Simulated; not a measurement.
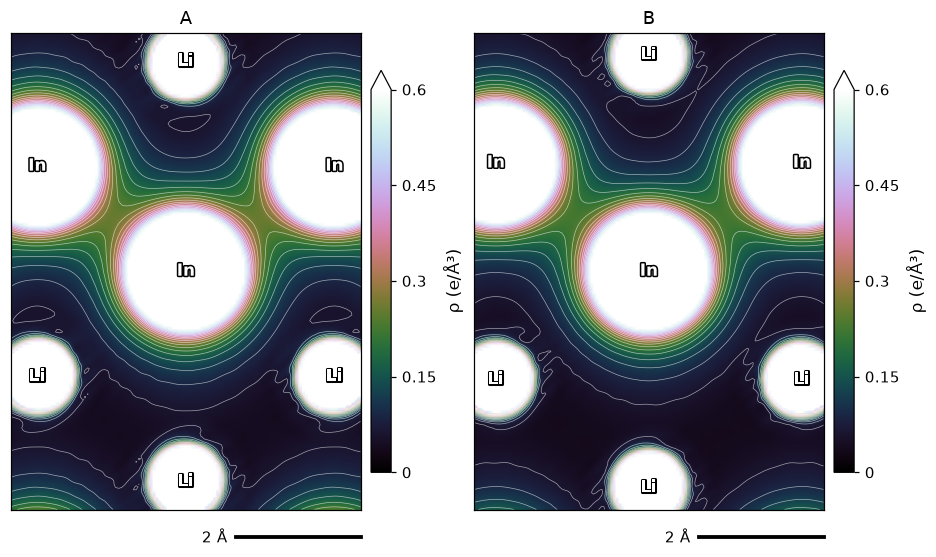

LiIn. The valence electron density of two cells that differ in size, on the (011̄) plane of each (indices in the axes of the calculation cell), at one length scale and on one colour scale; one has 19.3 and the other 21.1 Å³ an atom.

All numbers below come from an electronic-structure code, DFT r2SCAN, scalar-relativistic, plane waves, PAW.

The larger cell:

```
Li In
1.0
     0.00000    3.48089    3.48089
     3.48089    0.00000    3.48089
     3.48089    3.48089    0.00000
Li In
2 2
Direct
  0.00000 0.00000 0.00000
  0.25000 0.25000 0.25000
  0.50000 0.50000 0.50000
  0.75000 0.75000 0.75000
```

The smaller cell: a = 4.779 Å, b = 4.779 Å, c = 4.779 Å, α = 60.00°, β = 60.00°, γ = 60.00°.

Which panel shows the smaller cell, and what does the compression change?

Panel A is the smaller cell, by 8 % in volume. From the larger cell to the smaller, Li–In goes from 3.01 to 2.93 Å, and the density at its midpoint from 0.12 to 0.14 e/Å³; Li–Li goes from 3.01 to 2.93 Å, and the density at its midpoint from 0.04 to 0.04 e/Å³; In–In goes from 3.01 to 2.93 Å, and the density at its midpoint from 0.23 to 0.26 e/Å³; the pressure goes from −2.0 to 1.3 GPa.

Cost: of two timed runs behind this (r2SCAN single point; inputs of 4 atoms), the shorter took 21 s of wall time and the longer 23 s, on one thread of Arm Neoverse V1. Launch command: `dft run input.yaml --threads 1 --pin off --max-ram 2560MiB --backend cpu --events-out ev --progress --plain --runs-dir out`. The hosts were shared with other jobs. The program was a development build.
